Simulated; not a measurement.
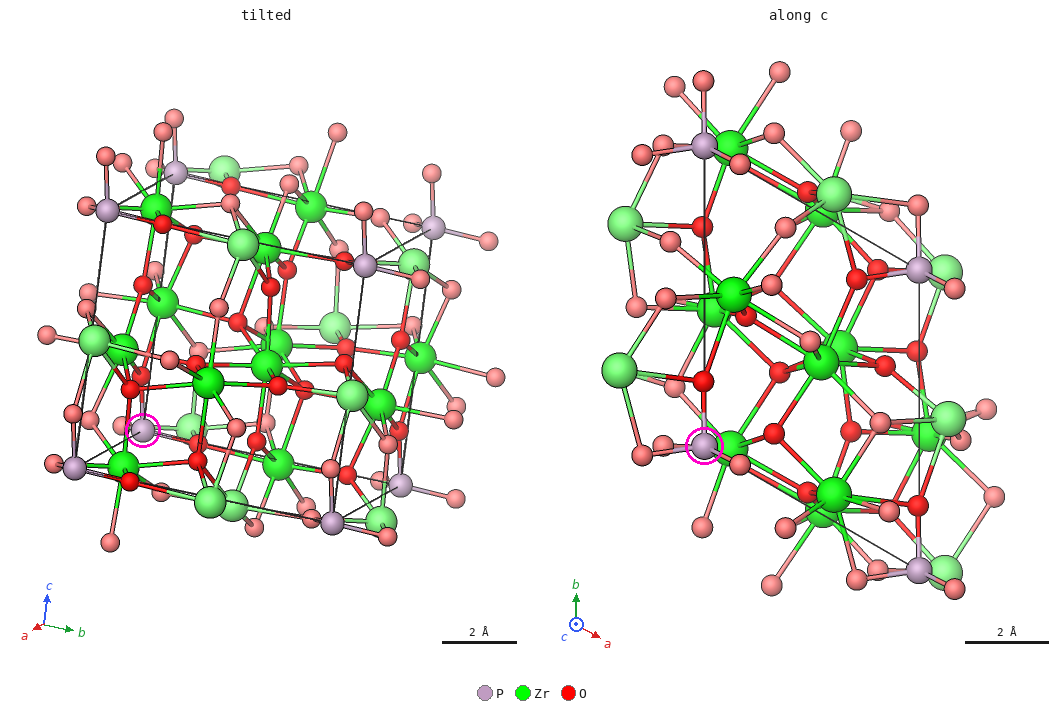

An orthographic ball-and-stick view of the structure, slightly off an axis and along the c axis. One simulation cell is outlined, and atoms on its boundary appear in each equivalent place. Atoms just outside the outline that bond to atoms inside are added, in fainter colours.

Unit-cell dimensions: a = 6.73 Å, b = 7.31 Å, c = 7.31 Å, α = 90.92°, β = 116.26°, γ = 116.26°.

The composition is Zr7PO16.

> How many neighbours does Zr have, and of what kind?

Seven O at about 2.0 to 2.3 Å. Some metal-metal contacts may not be counted.

> Identify the circled atom and its coordination.

It is the only phosphorus atom in the cell, bonded to three O in a trigonal pyramidal arrangement at about 1.6 Å.

> Does the bonding give isolated units, chains, sheets or a framework?

The bonds build a three-dimensional framework.

Starting structure: a structure listed in the Materials Project, repeated into a supercell with a point defect put in. The atoms were relaxed in a fixed cell with DFT PBEsol, scalar-relativistic, plane waves, PAW.

Cost: the PBEsol relaxation behind this (24 atoms in its input) needed 41 s on 8 threads of Intel Xeon Platinum 8581C (Emerald Rapids), with a peak memory of 1.5 GiB. The host was shared, so the time is rough. The program was a development build.
